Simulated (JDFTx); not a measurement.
**Geometry relaxation of BN (part 1 of 3)**

The run: geometry relaxation of BN (P6₃/mmc, 4 atoms in the cell). Method and program: Kohn-Sham DFT of a periodic cell, LDA, PseudoDojo-SR-LDA-0.4.1-standard, no spin polarisation (JDFTx 1.7.0 (patched build)).

The structure derives from an entry of the Crystallography Open Database.

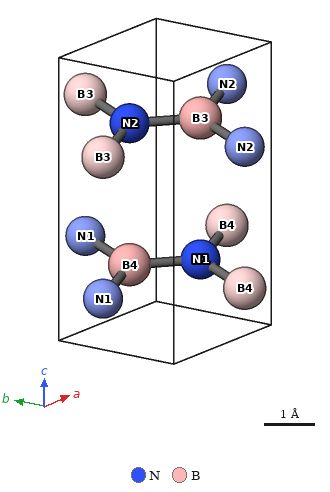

**Figure 1.** The starting structure (ball-and-stick view of the cell of the calculation, seen at an oblique angle; neighbours outside the cell are drawn fainter; atoms are numbered from 1 in the order of the input). Near neighbours in the crystal (not all of them lie inside the picture): N has 3 B at 1.44 Å; B has 3 N at 1.44 Å.

**The input**
```
lattice \
    4.7209893936    -2.3604946968     0.0000000000 \
    0.0000000000     4.0884967459     0.0000000000 \
    0.0000000000     0.0000000000    12.5396556452
coords-type Cartesian
ion N      2.3604946970     1.3628322485     3.1349139113 1
ion N     -0.0000000002     2.7256644974     9.4047417339 1
ion B      2.3604946970     1.3628322485     9.4047417339 1
ion B     -0.0000000002     2.7256644974     3.1349139113 1

ion-species pseudo/N.upf
ion-species pseudo/B.upf
elec-cutoff 42 336
elec-ex-corr lda-PW
kpoint-folding 12 12 4
elec-smearing Fermi 0.0018374661
elec-n-bands 14
electronic-SCF nIterations 100 energyDiffThreshold 1e-09
electronic-minimize nIterations 30 energyDiffThreshold 1e-7
forces-output-coords Cartesian
lattice-minimize nIterations 40 energyDiffThreshold 1e-6

dump-name run.$VAR
dump End Ecomponents EigStats BandEigs Kpoints Forces Stress ElecDensity Dtot KEdensity
```

Hardware: 1 thread of Intel Xeon (Granite Rapids), 16 GiB of memory available, shared host.

Command:
```bash
jdftx -c 1 -i BN.in -o BN.out
```

**Output**
```
*************** JDFTx 1.7.0 (patched build) ***************

Input parsed successfully to the following command list (including defaults):
[... the input with its defaults ...]

---------- Setting up symmetries ----------

Found 24 point-group symmetries of the bravais lattice
Found 24 space-group symmetries with basis
Applied RMS atom displacement 2.4037e-10 bohrs to make symmetries exact.

---------- Initializing the Grid ----------
R =
[      4.72099     -2.36049            0  ]
[            0       4.0885            0  ]
[            0            0      12.5397  ]
unit cell volume = 242.037
G =
[     1.3309   0.768398         -0  ]
[          0     1.5368          0  ]
[          0         -0   0.501065  ]
Minimum fftbox size, Smin = [  40  40  104  ]
Chosen fftbox size, S = [  40  40  108  ]

---------- Initializing tighter grid for wavefunction operations ----------
R =
[      4.72099     -2.36049            0  ]
[            0       4.0885            0  ]
[            0            0      12.5397  ]
unit cell volume = 242.037
G =
[     1.3309   0.768398         -0  ]
[          0     1.5368          0  ]
[          0         -0   0.501065  ]
Minimum fftbox size, Smin = [  28  28  76  ]
Chosen fftbox size, S = [  28  28  80  ]

---------- Exchange Correlation functional ----------
Initalized Slater LDA exchange.
Initalized Perdew-Wang LDA correlation.

---------- Setting up pseudopotentials ----------
Width of ionic core gaussian charges (only for fluid interactions / plotting) set to 0

Reading pseudopotential file 'pseudo/N.upf':
  'N' pseudopotential, 'SLA  PW   NOGX NOGC' functional
  Generated using ONCVPSP code by D. R. Hamann
  5 valence electrons, 2 orbitals, 4 projectors, 1001 radial grid points, with lMax = 1
    2S    l: 0   occupation:  2.0   eigenvalue: -0.676963
    2P    l: 1   occupation:  3.0   eigenvalue: -0.266038
  Core radius for overlap checks: 1.31 bohrs.

Reading pseudopotential file 'pseudo/B.upf':
  'B' pseudopotential, 'SLA  PW   NOGX NOGC' functional
  Generated using ONCVPSP code by D. R. Hamann
  3 valence electrons, 2 orbitals, 4 projectors, 1001 radial grid points, with lMax = 1
    2S    l: 0   occupation:  2.0   eigenvalue: -0.344843
    2P    l: 1   occupation:  1.0   eigenvalue: -0.136532
  Core radius for overlap checks: 1.18 bohrs.

Initialized 2 species with 4 total atoms.

Folded 1 k-points by 12x12x4 to 576 k-points.

---------- Setting up k-points, bands, fillings ----------
Reduced to 57 k-points under symmetry.
Computing the number of bands and number of electrons
Calculating initial fillings.
nElectrons:  16.000000   nBands: 14   nStates: 57

----- Setting up reduced wavefunction bases (one per k-point) -----
average nbasis = 3146.984 , ideal nbasis = 3146.663

---------- Setting up ewald sum ----------
Optimum gaussian width for ewald sums = 1.973305 bohr.
Real space sum over 1183 unit cells with max indices [  6  6  3  ]
Reciprocal space sum over 2783 terms with max indices [  5  5  11  ]

---------- Allocating electronic variables ----------
Initializing wave functions:  linear combination of atomic orbitals
N pseudo-atom occupations:   s ( 2 )  p ( 3 )
B pseudo-atom occupations:   s ( 2 )  p ( 1 )
	FillingsUpdate:  mu: +0.276429395  nElectrons: 16.000000
LCAOMinimize: Iter:   0  F: -25.6662335221330338  |grad|_K:  5.140e-03  alpha:  1.000e+00
	FillingsUpdate:  mu: +0.223730997  nElectrons: 16.000000
LCAOMinimize: Iter:   1  F: -25.7597052625972047  |grad|_K:  6.195e-04  alpha:  3.675e-01  linmin: -5.213e-01  cgtest:  9.446e-01
LCAOMinimize: Encountered beta<0, resetting CG.
[... 6 lines of inner loops ...]
LCAOMinimize: Iter:   4  F: -25.7610448557359710  |grad|_K:  5.971e-07  alpha:  4.442e-01  linmin:  1.655e-05  cgtest: -9.857e-05
	FillingsUpdate:  mu: +0.212094774  nElectrons: 16.000000
LCAOMinimize: Iter:   5  F: -25.7610448582484715  |grad|_K:  1.474e-08  alpha:  8.556e-01  linmin: -5.093e-04  cgtest:  2.985e-03
LCAOMinimize: Converged (|Delta F|<1.000000e-06 for 2 iters).

--------- Lattice Minimization ---------

-------- Electronic minimization -----------
Will mix electronic density at each iteration.
	FillingsUpdate:  mu: +0.212094774  nElectrons: 16.000000
	FillingsUpdate:  mu: +0.203451867  nElectrons: 16.000000
SCF: Cycle:  0   F: -25.925226874398628   dF: -1.642e-01   |Residual|: 1.396e-01   |deigs|: 6.702e-02
	FillingsUpdate:  mu: +0.213216665  nElectrons: 16.000000
SCF: Cycle:  1   F: -25.932292997769661   dF: -7.066e-03   |Residual|: 7.334e-02   |deigs|: 1.837e-02
	FillingsUpdate:  mu: +0.220329876  nElectrons: 16.000000
SCF: Cycle:  2   F: -25.934972621209479   dF: -2.680e-03   |Residual|: 9.670e-03   |deigs|: 1.587e-02
	FillingsUpdate:  mu: +0.220908681  nElectrons: 16.000000
SCF: Cycle:  3   F: -25.935009567665098   dF: -3.695e-05   |Residual|: 5.415e-03   |deigs|: 3.326e-03
	FillingsUpdate:  mu: +0.221733798  nElectrons: 16.000000
SCF: Cycle:  4   F: -25.935019408940786   dF: -9.841e-06   |Residual|: 1.100e-03   |deigs|: 1.775e-03
	FillingsUpdate:  mu: +0.221848458  nElectrons: 16.000000
SCF: Cycle:  5   F: -25.935020850837695   dF: -1.442e-06   |Residual|: 4.762e-04   |deigs|: 4.158e-04
	FillingsUpdate:  mu: +0.221898325  nElectrons: 16.000000
SCF: Cycle:  6   F: -25.935021161567708   dF: -3.107e-07   |Residual|: 1.065e-04   |deigs|: 1.206e-04
	FillingsUpdate:  mu: +0.221888421  nElectrons: 16.000000
SCF: Cycle:  7   F: -25.935021260137841   dF: -9.857e-08   |Residual|: 7.003e-05   |deigs|: 9.233e-05
	FillingsUpdate:  mu: +0.221889302  nElectrons: 16.000000
SCF: Cycle:  8   F: -25.935021289694188   dF: -2.956e-08   |Residual|: 6.028e-05   |deigs|: 6.671e-05
	FillingsUpdate:  mu: +0.221885479  nElectrons: 16.000000
SCF: Cycle:  9   F: -25.935021300837104   dF: -1.114e-08   |Residual|: 1.655e-05   |deigs|: 5.761e-05
	FillingsUpdate:  mu: +0.221885183  nElectrons: 16.000000
SCF: Cycle: 10   F: -25.935021304268755   dF: -3.432e-09   |Residual|: 1.058e-05   |deigs|: 4.196e-05
	FillingsUpdate:  mu: +0.221884942  nElectrons: 16.000000
SCF: Cycle: 11   F: -25.935021305825330   dF: -1.557e-09   |Residual|: 3.100e-06   |deigs|: 5.018e-05
	FillingsUpdate:  mu: +0.221884982  nElectrons: 16.000000
SCF: Cycle: 12   F: -25.935021306197864   dF: -3.725e-10   |Residual|: 6.664e-07   |deigs|: 4.142e-05
	FillingsUpdate:  mu: +0.221884927  nElectrons: 16.000000
SCF: Cycle: 13   F: -25.935021306361417   dF: -1.636e-10   |Residual|: 1.552e-06   |deigs|: 6.488e-05
SCF: Converged (|Delta E|<1.000000e-09 for 2 iters).

Setting wave functions to eigenvectors of Hamiltonian
# Lattice vectors:
R =
[      4.72099     -2.36049            0  ]
[            0       4.0885            0  ]
[            0            0      12.5397  ]
unit cell volume = 242.037

# Strain tensor in Cartesian coordinates:
[            0            0            0  ]
[            0            0            0  ]
[            0            0            0  ]

# Stress tensor in Cartesian coordinates [Eh/a0^3]:
[  0.000138004            0            0  ]
[            0  0.000138004            0  ]
[            0            0  2.04152e-05  ]

# Ionic positions in cartesian coordinates:
ion N   2.360494696800000   1.362832248633333   3.134913911299998 1
ion N   0.000000000000000   2.725664497266666   9.404741733899998 1
ion B   2.360494696800000   1.362832248633333   9.404741733899998 1
ion B   0.000000000000000   2.725664497266666   3.134913911299998 1

# Forces in Cartesian coordinates:
force N   0.000000000000000  -0.000000000000000   0.000000000000000 1
force N  -0.000000000000000   0.000000000000000   0.000000000000000 1
force B   0.000000000000000  -0.000000000000000   0.000000000000000 1
force B   0.000000000000000  -0.000000000000000   0.000000000000000 1

# Energy components:
   Eewald =      -18.3721330742730160
       EH =        8.1390089471515150
     Eloc =      -24.4711795548394697
      Enl =       -2.3447899521472140
      Exc =       -8.6160040022444893
 Exc_core =        0.9076679004420372
       KE =       18.8224084295492240
-------------------------------------
     Etot =      -25.9350213063614170
       TS =        0.0000000000000002
-------------------------------------
        F =      -25.9350213063614170

LatticeMinimize: Iter:   0  F: -25.935021306361417  |grad|_K:  7.621e-03

#--- Lowdin population analysis ---
# oxidation-state N -0.373 -0.373
# oxidation-state B +0.426 +0.426

-------- Electronic minimization -----------
Will mix electronic density at each iteration.
	FillingsUpdate:  mu: +0.221884927  nElectrons: 16.000000
	FillingsUpdate:  mu: +0.222429031  nElectrons: 16.000000
SCF: Cycle:  0   F: -25.935072650434876   dF: -2.112e-06   |Residual|: 2.120e-04   |deigs|: 6.108e-05
	FillingsUpdate:  mu: +0.222454182  nElectrons: 16.000000
SCF: Cycle:  1   F: -25.935072775498490   dF: -1.251e-07   |Residual|: 8.643e-05   |deigs|: 3.854e-05
	FillingsUpdate:  mu: +0.222463904  nElectrons: 16.000000
SCF: Cycle:  2   F: -25.935072800678935   dF: -2.518e-08   |Residual|: 3.448e-05   |deigs|: 3.350e-05
	FillingsUpdate:  mu: +0.222464645  nElectrons: 16.000000
SCF: Cycle:  3   F: -25.935072808142078   dF: -7.463e-09   |Residual|: 9.679e-06   |deigs|: 3.435e-05
	FillingsUpdate:  mu: +0.222463273  nElectrons: 16.000000
SCF: Cycle:  4   F: -25.935072811061193   dF: -2.919e-09   |Residual|: 5.715e-06   |deigs|: 4.065e-05
	FillingsUpdate:  mu: +0.222463980  nElectrons: 16.000000
SCF: Cycle:  5   F: -25.935072812004041   dF: -9.428e-10   |Residual|: 3.741e-06   |deigs|: 4.330e-05
	FillingsUpdate:  mu: +0.222464714  nElectrons: 16.000000
SCF: Cycle:  6   F: -25.935072812391411   dF: -3.874e-10   |Residual|: 1.302e-06   |deigs|: 5.601e-05
SCF: Converged (|Delta E|<1.000000e-09 for 2 iters).

Setting wave functions to eigenvectors of Hamiltonian
# Lattice vectors:
R =
[      4.71693     -2.35846            0  ]
[            0      4.08498            0  ]
[            0            0      12.5381  ]
unit cell volume = 241.59

# Strain tensor in Cartesian coordinates:
[ -0.000860044            0            0  ]
[            0 -0.000860044            0  ]
[            0            0 -0.000127227  ]

# Stress tensor in Cartesian coordinates [Eh/a0^3]:
[  0.000106508            0            0  ]
[            0  0.000106508            0  ]
[            0            0  2.02275e-05  ]

# Ionic positions in cartesian coordinates:
ion N   2.358464568069057   1.361660153263994   3.134515064097956 1
ion N   0.000000000000000   2.723320306527989   9.403545192293873 1
ion B   2.358464568069057   1.361660153263994   9.403545192293873 1
ion B   0.000000000000000   2.723320306527989   3.134515064097956 1

# Forces in Cartesian coordinates:
force N  -0.000000000000000   0.000000000000000   0.000000000000000 1
force N   0.000000000000000   0.000000000000000   0.000000000000000 1
force B  -0.000000000000000  -0.000000000000000   0.000000000000000 1
force B   0.000000000000000   0.000000000000000   0.000000000000000 1

# Energy components:
   Eewald =      -18.3719815852711577
       EH =        8.1460775681076729
     Eloc =      -24.4857996188175591
      Enl =       -2.3471705517444144
      Exc =       -8.6194792545980174
 Exc_core =        0.9076679133325342
       KE =       18.8356127165995346
-------------------------------------
     Etot =      -25.9350728123914109
       TS =        0.0000000000000002
-------------------------------------
        F =      -25.9350728123914109

LatticeMinimize: Iter:   1  F: -25.935072812391411  |grad|_K:  5.892e-03  alpha:  1.000e+00  linmin: -9.996e-01

#--- Lowdin population analysis ---
# oxidation-state N -0.373 -0.373
# oxidation-state B +0.426 +0.426

-------- Electronic minimization -----------
Will mix electronic density at each iteration.
	FillingsUpdate:  mu: +0.222464714  nElectrons: 16.000000
	FillingsUpdate:  mu: +0.224320068  nElectrons: 16.000000
SCF: Cycle:  0   F: -25.935148287911353   dF: -2.392e-05   |Residual|: 7.452e-04   |deigs|: 3.895e-04
	FillingsUpdate:  mu: +0.224415479  nElectrons: 16.000000
SCF: Cycle:  1   F: -25.935149008024389   dF: -7.201e-07   |Residual|: 3.061e-04   |deigs|: 3.846e-04
	FillingsUpdate:  mu: +0.224431595  nElectrons: 16.000000
SCF: Cycle:  2   F: -25.935149121338924   dF: -1.133e-07   |Residual|: 1.104e-04   |deigs|: 1.593e-04
	FillingsUpdate:  mu: +0.224421766  nElectrons: 16.000000
SCF: Cycle:  3   F: -25.935149155337555   dF: -3.400e-08   |Residual|: 2.249e-05   |deigs|: 1.276e-04
	FillingsUpdate:  mu: +0.224425275  nElectrons: 16.000000
SCF: Cycle:  4   F: -25.935149167306058   dF: -1.197e-08   |Residual|: 1.480e-05   |deigs|: 1.099e-04
	FillingsUpdate:  mu: +0.224426613  nElectrons: 16.000000
SCF: Cycle:  5   F: -25.935149171652284   dF: -4.346e-09   |Residual|: 5.039e-06   |deigs|: 1.066e-04
	FillingsUpdate:  mu: +0.224426790  nElectrons: 16.000000
SCF: Cycle:  6   F: -25.935149173138917   dF: -1.487e-09   |Residual|: 2.111e-06   |deigs|: 9.113e-05
	FillingsUpdate:  mu: +0.224426944  nElectrons: 16.000000
SCF: Cycle:  7   F: -25.935149173680919   dF: -5.420e-10   |Residual|: 7.043e-07   |deigs|: 7.718e-05
	FillingsUpdate:  mu: +0.224426988  nElectrons: 16.000000
SCF: Cycle:  8   F: -25.935149173873057   dF: -1.921e-10   |Residual|: 5.838e-07   |deigs|: 6.467e-05
SCF: Converged (|Delta E|<1.000000e-09 for 2 iters).

Setting wave functions to eigenvectors of Hamiltonian
# Lattice vectors:
R =
[      4.70366     -2.35183            0  ]
[            0      4.07349            0  ]
[            0            0      12.5312  ]
unit cell volume = 240.101

# Strain tensor in Cartesian coordinates:
[  -0.00367156            0            0  ]
[            0  -0.00367156            0  ]
[            0            0 -0.000675218  ]

# Stress tensor in Cartesian coordinates [Eh/a0^3]:
[  1.60993e-06            0            0  ]
[            0  1.60993e-06            0  ]
[            0            0  1.94982e-05  ]

# Ionic positions in cartesian coordinates:
ion N   2.351827989323350   1.357828522738534   3.132797160942308 1
ion N   0.000000000000000   2.715657045477069   9.398391482826929 1
ion B   2.351827989323350   1.357828522738534   9.398391482826929 1
ion B   0.000000000000000   2.715657045477069   3.132797160942308 1

# Forces in Cartesian coordinates:
force N  -0.000000000000000   0.000000000000000   0.000000000000000 1
force N   0.000000000000000   0.000000000000000   0.000000000000000 1
force B   0.000000000000000   0.000000000000000   0.000000000000000 1
force B   0.000000000000000   0.000000000000000   0.000000000000000 1

# Energy components:
   Eewald =      -18.3741848369721517
       EH =        8.1673718321265838
     Eloc =      -24.5292169416073591
      Enl =       -2.3550128301047515
      Exc =       -8.6309105745182126
 Exc_core =        0.9076679566449195
       KE =       18.8791362205579176
-------------------------------------
     Etot =      -25.9351491738730573
       TS =        0.0000000000000002
-------------------------------------
        F =      -25.9351491738730573

LatticeMinimize: Iter:   2  F: -25.935149173873057  |grad|_K:  7.563e-04  alpha:  1.000e+00  linmin: -2.504e-01

#--- Lowdin population analysis ---
# oxidation-state N -0.373 -0.373
# oxidation-state B +0.426 +0.426

-------- Electronic minimization -----------
Will mix electronic density at each iteration.
	FillingsUpdate:  mu: +0.224426988  nElectrons: 16.000000
	FillingsUpdate:  mu: +0.224714740  nElectrons: 16.000000
SCF: Cycle:  0   F: -25.935151562932951   dF: -2.412e-07   |Residual|: 1.601e-04   |deigs|: 4.764e-05
	FillingsUpdate:  mu: +0.224686459  nElectrons: 16.000000
SCF: Cycle:  1   F: -25.935151598708561   dF: -3.578e-08   |Residual|: 5.875e-05   |deigs|: 4.667e-05
	FillingsUpdate:  mu: +0.224682078  nElectrons: 16.000000
SCF: Cycle:  2   F: -25.935151601613160   dF: -2.905e-09   |Residual|: 3.063e-05   |deigs|: 4.082e-05
	FillingsUpdate:  mu: +0.224679786  nElectrons: 16.000000
SCF: Cycle:  3   F: -25.935151602524559   dF: -9.114e-10   |Residual|: 6.745e-06   |deigs|: 4.418e-05
	FillingsUpdate:  mu: +0.224679651  nElectrons: 16.000000
SCF: Cycle:  4   F: -25.935151602634321   dF: -1.098e-10   |Residual|: 4.556e-06   |deigs|: 3.929e-05
SCF: Converged (|Delta E|<1.000000e-09 for 2 iters).

Setting wave functions to eigenvectors of Hamiltonian
LatticeMinimize: 	Wolfe criterion not satisfied: alpha: 1  (E-E0)/|gdotd0|: -0.983892  gdotd/gdotd0: 0.965889 (taking cubic step)
```
